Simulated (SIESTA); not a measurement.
**A series of single points on C**

System: C (P6₃/mmc, 4 atoms in the cell).
Method: Kohn-Sham DFT of a periodic cell, LDA, PseudoDojo 0.4 standard, converted to PSML, no spin polarisation (SIESTA 5.4.2).

The 7 runs differ only in the geometry, by an even scaling of the cell at fixed fractional positions. The structure derives from an entry of the Crystallography Open Database.

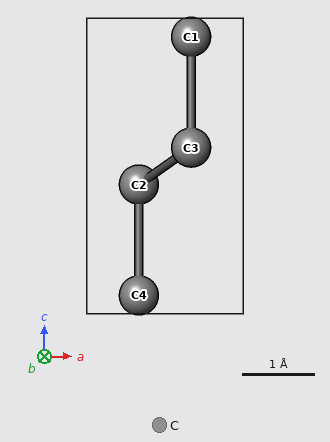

Figure 1. The structure of run 4 (ball-and-stick view of the cell of the calculation, along the b axis; atoms are numbered from 1 in the order of the input). An atom can appear more than once, as a periodic image.

## Input of run 4
```
SystemName                      Carbon
SystemLabel                     C
NumberOfSpecies                 1
NumberOfAtoms                   4
%block ChemicalSpeciesLabel
  1   6 C
%endblock ChemicalSpeciesLabel

LatticeConstant                 1.0 Ang
%block LatticeVectors
     2.5221000000     0.0000000000     0.0000000000
    -1.2610500000     2.1842026709     0.0000000000
     0.0000000000     0.0000000000     4.1186000000
%endblock LatticeVectors
AtomicCoordinatesFormat         Fractional
%block AtomicCoordinatesAndAtomicSpecies
     0.6666666667     0.3333333333     0.9375000000  1  C
     0.3333333333     0.6666666667     0.4375000000  1  C
     0.6666666667     0.3333333333     0.5625000000  1  C
     0.3333333333     0.6666666667     0.0625000000  1  C
%endblock AtomicCoordinatesAndAtomicSpecies

%block kgrid.MonkhorstPack
   12   0   0  0.0
    0  12   0  0.0
    0   0   7  0.0
%endblock kgrid.MonkhorstPack
XC.Functional                   LDA
XC.Authors                      PW92
PAO.BasisSize                   DZP
PAO.EnergyShift                 0.003 Ry
Mesh.Cutoff                     500 Ry
OccupationFunction              FD
ElectronicTemperature           0.05 eV
MaxSCFIterations                120
SCF.MustConverge                false
SCF.Mixer.Method                Pulay
SCF.Mixer.Weight                0.25
SCF.Mixer.History               8
SCF.DM.Tolerance                5.0e-05
SCF.H.Tolerance                 1.0e-03 eV
WriteForces                     true
Charge.Mulliken                 end
```

Command:
```bash
siesta C.fdf > C.out 2>&1
```

Lattice vectors (Å) and fractional positions of run 4:
```
   2.522100    0.000000    0.000000
  -1.261050    2.184203    0.000000
   0.000000    0.000000    4.118600
C   0.666667  0.333333  0.937500
C   0.333333  0.666667  0.437500
C   0.666667  0.333333  0.562500
C   0.333333  0.666667  0.062500
```

Run 2 differs from it as follows:
```diff
-     2.5221000000     0.0000000000     0.0000000000
-    -1.2610500000     2.1842026709     0.0000000000
-     0.0000000000     0.0000000000     4.1186000000
+     2.4880133891     0.0000000000     0.0000000000
+    -1.2440066945     2.1546827999     0.0000000000
+     0.0000000000     0.0000000000     4.0629364197
```

## Results, with one run withheld

```tsv
run	volume per atom (Å³)	free energy per atom, from the lowest run given (meV)	pressure (GPa)	gap on the mesh (eV)
1	5.332	27.85	29.08	3.10
2	5.445	?	?	?
3	5.559	2.16	7.79	3.23
4	5.672	0.00	−1.53	3.29
5	5.786	4.14	−10.07	3.35
6	5.899	14.09	−17.95	3.40
7	6.012	29.38	−25.11	3.46
```

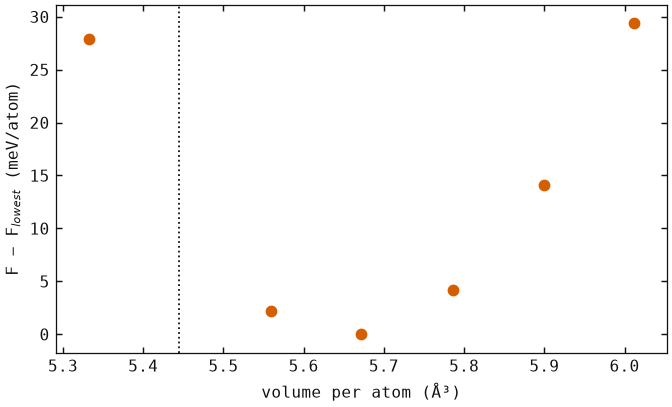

Figure 2. Free energy per atom of the runs given; the dotted line marks run 2.

Fit the runs given and predict run 2.

A cubic polynomial in V^(−2/3) (the Birch–Murnaghan form), fitted to the 6 runs given, misses them by at most 0.02 meV per atom. With x = V^(−2/3) − 0.31329 Å⁻², it reads F = 0.49378 − 660.33 x + 1.8223e+05 x² − 2.4598e+05 x³ (meV per atom). At run 2 it gives 11.32 meV per atom, and the run itself gives 11.25. The slope of the fit gives a pressure −dF/dV of 18.02 GPa there, and the run prints 18.02 GPa. The fit has its minimum at 5.653 Å³ per atom, where V d²F/dV² gives 452 GPa. Cell shape and fractional positions are held, so this is the stiffness under even scaling; the relaxed bulk modulus wasn't computed. The gap on the mesh goes, without turning, from 3.10 eV in run 1 to 3.46 eV in run 7; run 2 has 3.16 eV. These are gaps of this functional on this mesh, which can miss the band edges; they aren't the measured gap.

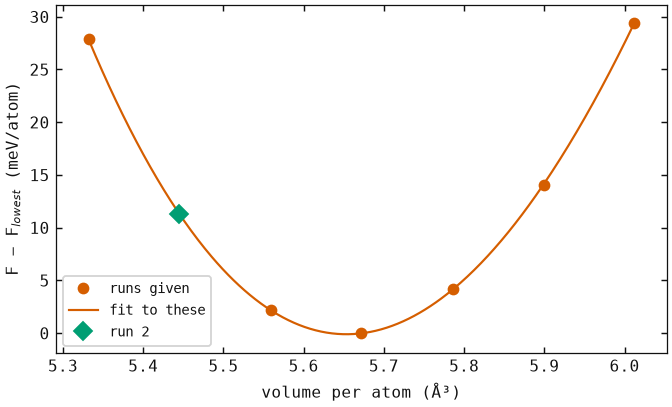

Figure 3. The fit and the withheld run.

## Some lines of the output (run 2)
```
[...]
outcell: Cell volume (Ang**3)        :     21.7809
stepf: Fermi-Dirac step function
siesta: Etot    =      -655.447190
siesta: FreeEng =      -655.447190
        iscf     Eharris(eV)        E_KS(eV)     FreeEng(eV)     dDmax    Ef(eV) dHmax(eV)
siesta: E_KS(eV) =             -655.7433
siesta: E_KS - E_eggbox =      -655.7433
siesta: Etot    =      -655.743324
siesta: FreeEng =      -655.743324
siesta:         Fermi =      -5.249898
siesta: Cell volume =         21.780913 Ang**3
    Orbital volume contribution        =           2.340725 eV
```

Notes: Points of doubt noted for this run: mulliken charges of long orbitals. With a small basis of atomic orbitals these values can differ much from converged plane-wave results.

Time and hardware: 6 timed runs behind this (LDA single point; inputs of 4 atoms) needed 55 to 65 s of wall time each (median 59 s), on one thread of Arm Neoverse V2. The hosts were shared with other jobs.
